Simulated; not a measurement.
```cif
data_structure
_symmetry_space_group_name_H-M 'P 1'
_symmetry_Int_Tables_number 1
_cell_length_a 3.8247
_cell_length_b 3.8247
_cell_length_c 32.3760
_cell_angle_alpha 90.000
_cell_angle_beta 90.000
_cell_angle_gamma 120.000
_cell_volume 410.15
loop_
_atom_site_label
_atom_site_type_symbol
_atom_site_fract_x
_atom_site_fract_y
_atom_site_fract_z
_atom_site_occupancy
Se1 Se 0.66667 0.33333 0.45056 1
Sn1 Sn 0.00000 0.00000 0.50000 1
Se2 Se 0.33333 0.66667 0.54944 1
```

These are results of DFT r2SCAN, scalar-relativistic, plane waves, PAW, not measurements.

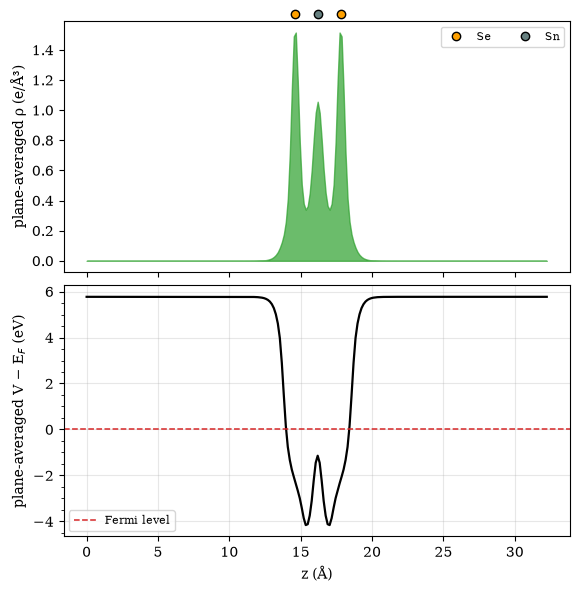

SnSe₂ (slab). Plane average of the electrostatic potential (local pseudopotential plus Hartree) felt by an electron and of the valence charge density (pseudo) across the slab. Circles mark the heights of the atoms.

The density is the valence pseudo-density of a PAW calculation; it isn't the true density close to the nuclei.

How far above the Fermi level of the calculation is the vacuum level?

Answer. 5.8 eV. The slab has a gap, so where the Fermi level lies in it, or at its edge, is a convention, and this isn't a work function in the metallic sense.

How thick is the slab, and how wide the vacuum?

Answer. The outermost nuclei are 3.2 Å apart, in 3 atomic planes; the rest of the cell's height, 29.2 Å, is vacuum.

Timing: the r2SCAN single point behind this (3 atoms in its input) needed 28 s of wall time on 2 threads of Arm Neoverse V1, with a peak memory of 1.6 GiB. Command: `dft run input.yaml --threads 2 --pin off --max-ram 5120MiB --backend cpu --events-out ev --progress --plain --runs-dir out`. The host was shared, so the time is rough. The program was a development build.
